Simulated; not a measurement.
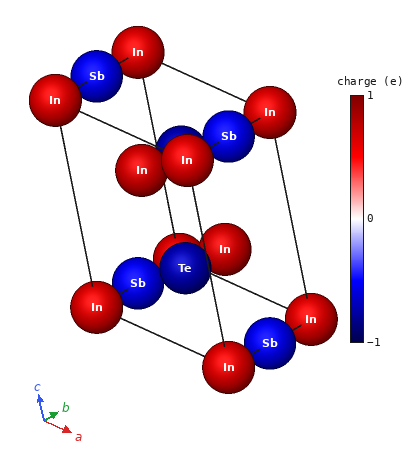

Spheres-only model, viewed slightly off an axis. The edges of the cell (the run's own, in a reduced setting) are marked. The atoms of this In3SbTe2 cell are coloured by their Bader charge.

All computed values are from DFT r2SCAN, scalar-relativistic, plane waves, PAW. Settings: a cutoff energy of 500 eV, k-points about 0.17 Å⁻¹ apart, Gaussian smearing of 0.1 eV, no spin polarisation.

Interpret the colouring.

Most positive: In; most negative: Te. Charges: about In +0.6 to +0.7 e; Sb -0.5 e; Te -0.7 e.

The structure was taken from a structure listed in the Materials Project. Earlier steps of the study may have refined or changed the cell and positions. It was the input of a calculation with the program.

Run time: the r2SCAN single point behind this (6 atoms in its input) took 6.8 min (wall time) on one thread of Intel Xeon Platinum 8488C (Sapphire Rapids), with a peak memory of 2.3 GiB. The host was shared with other jobs. The program was a development build.
